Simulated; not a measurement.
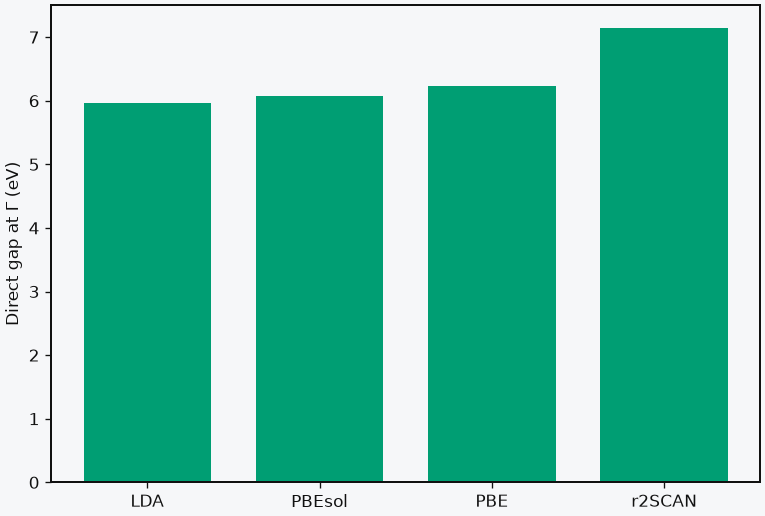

Direct gap at Γ, by several methods on one cell of cubic perovskite-type KZnF3, space group Pm-3m, 5 atoms in the cell, volume scaled by a factor 0.94; cubic a = 3.967 Å. All runs are without spin-orbit coupling and carry no moments. The cell is at 11 GPa in PBE. The smallest gap is indirect or lies off these points.

How do the methods rank at Γ?

From low to high: LDA 5.96, PBEsol 6.07, PBE 6.23, r2SCAN 7.15 eV.

```
method  program  Γ (eV)
   LDA  unnamed    5.96
PBEsol  unnamed    6.07
   PBE  unnamed    6.23
r2SCAN  unnamed    7.15
```

Settings. LDA: built-in PAW, 7×7×7 k mesh, 420 eV cutoff, Fermi-Dirac smearing of 0.05 eV. PBEsol: built-in PAW, 7×7×7 k mesh, 420 eV cutoff, Fermi-Dirac smearing of 0.05 eV. PBE: built-in PAW, 7×7×7 k mesh, 420 eV cutoff, Fermi-Dirac smearing of 0.05 eV. r2SCAN: built-in PAW, 7×7×7 k mesh, 500 eV cutoff, Fermi-Dirac smearing of 0.05 eV.

LDA, GGA and most meta-GGA functionals understate gaps. LDA, PBEsol and r2SCAN: the PAW data sets were made with another functional. Over all k points computed the smallest gap is 3.93 eV in LDA, 4.00 eV in PBEsol, 4.15 eV in PBE and 4.92 eV in r2SCAN, from the valence top at (0, 0.429, 0.429) in reduced coordinates to the conduction bottom at Γ, and a mesh with an odd division can miss a smaller one.

Wall times with 5 atoms in the input: LDA single point, 1.5 s; PBE single point, 1.5 s; PBEsol single point, 2 s; r2SCAN single point, 4.1 s. They ran on one thread of Intel Xeon at 2.3 GHz. Launch command: `dft run input.yaml --threads 1 --pin off --max-ram 3584MiB --backend cpu --events-out ev --progress --plain --runs-dir out`. This isn't a like-for-like benchmark. The hosts were shared with other jobs. The program was a development build.
